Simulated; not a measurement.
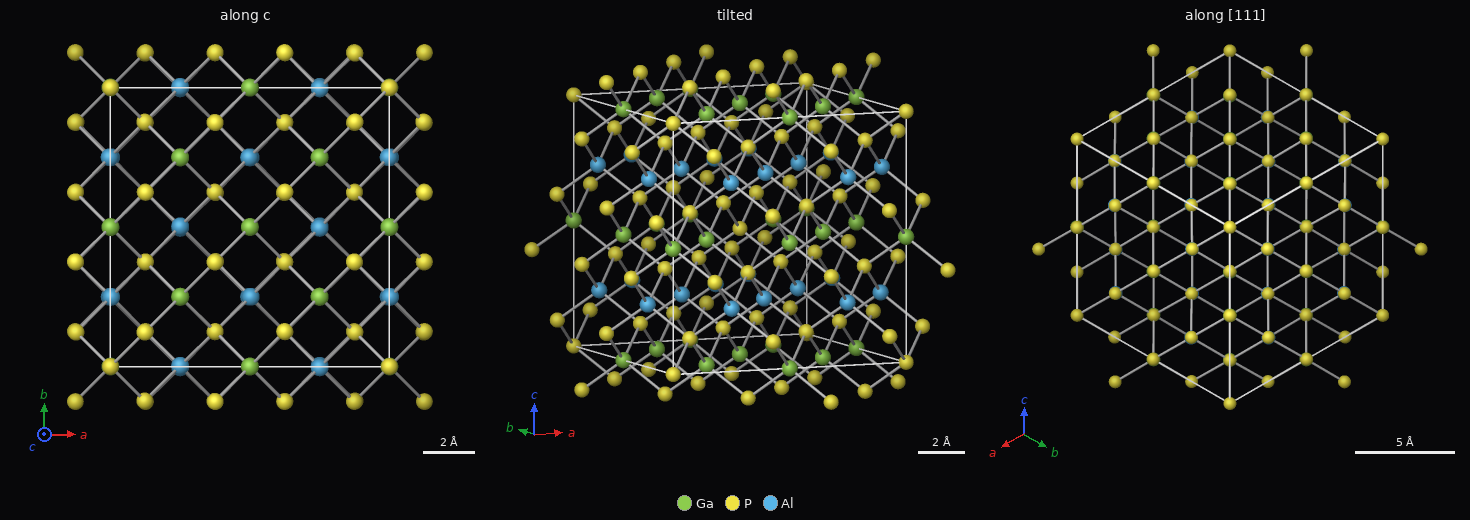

This ball-and-stick model is shown along the c axis, slightly off an axis and along [111]. The wireframe shows the drawn cell (a repeat of the simulation cell). Some atoms of the next cells are drawn as well.

Cell constants: a = 11.02 Å, b = 11.02 Å, c = 11.00 Å, α = 90.00°, β = 90.00°, γ = 90.00°.

Treated as bonds: Al–P up to 2.96 Å, Ga–P up to 2.98 Å, P–P up to 2.48 Å (cut-off distances).

The composition is Al8Ga7P17.

**What are the neighbours of Al?**

Each Al has four P in a tetrahedral arrangement at about 2.4 Å.

**What are the neighbours of Ga?**

Four P in a tetrahedral arrangement at about 2.4 Å.

**Is the bonded network molecular, chain-like, layered or three-dimensional?**

The bonds build a three-dimensional framework.

The model was built from a structure listed in the Materials Project, repeated into a supercell with a point defect put in. The atoms were relaxed in a fixed cell with DFT PBE, scalar-relativistic, plane waves, PAW.

Timing: the PBE relaxation behind this (32 atoms in its input) took 48 s of wall time on 4 threads of AMD EPYC 9R45 (Zen 5), with a peak memory of 2.2 GiB. The host was shared with other jobs. The program was a development build.
